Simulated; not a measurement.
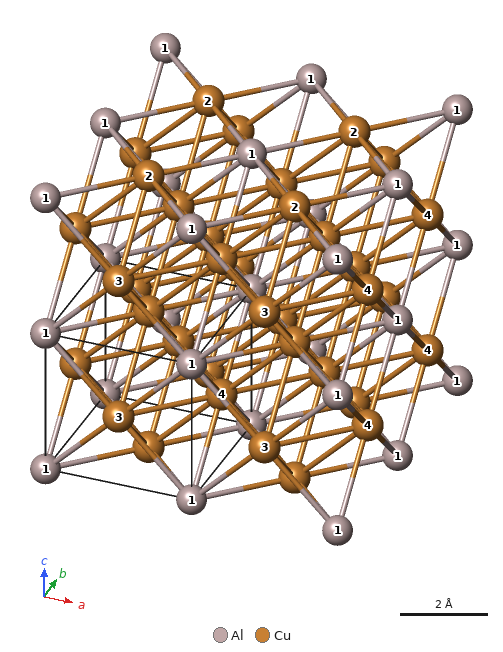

This is a symmetric starting cell of AlCu3. A ball-and-stick model of the cell of the calculation, repeated 2 × 2 × 2 with one cell outlined, seen from a free direction.

The calculation used DFT PBEsol, scalar-relativistic, plane waves, PAW. (plane-wave cutoff 420 eV; k-point mesh 12 × 12 × 12; occupations gaussian; smearing width 0.1 eV; no spin polarisation)

The variant: All lengths are scaled by −3.5 % (volume −10.1 %), the atoms keeping their fractional coordinates. No relaxation follows. The starting cell wasn't computed here and needn't be at equilibrium, so the pressure needn't be due to the change alone.

**Predict the response.**

Some distances before and after: Al–Cu 2.572 → 2.482 Å, Cu–Cu 2.572 → 2.482 Å. The space group stays Pm-3m (No. 221). The pressure is 19.7 GPa (not all of it need come from the change, since the unchanged cell can be under pressure at this level too). All forces vanish by symmetry.

Drawn alike, the variant:

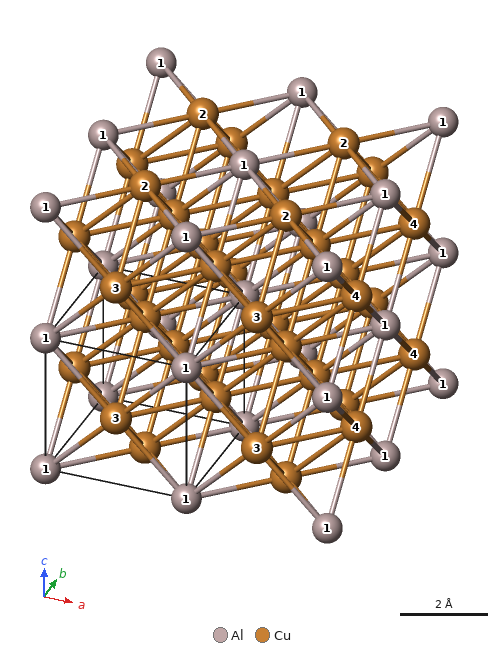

The PBEsol single point behind this (4 atoms in its input) took 16 s on one thread (processor not recorded). The command was `dft run input.yaml --threads 1 --pin off --max-ram 1331MiB --backend cpu --events-out ev --progress --plain --runs-dir out`. The program was a development build.
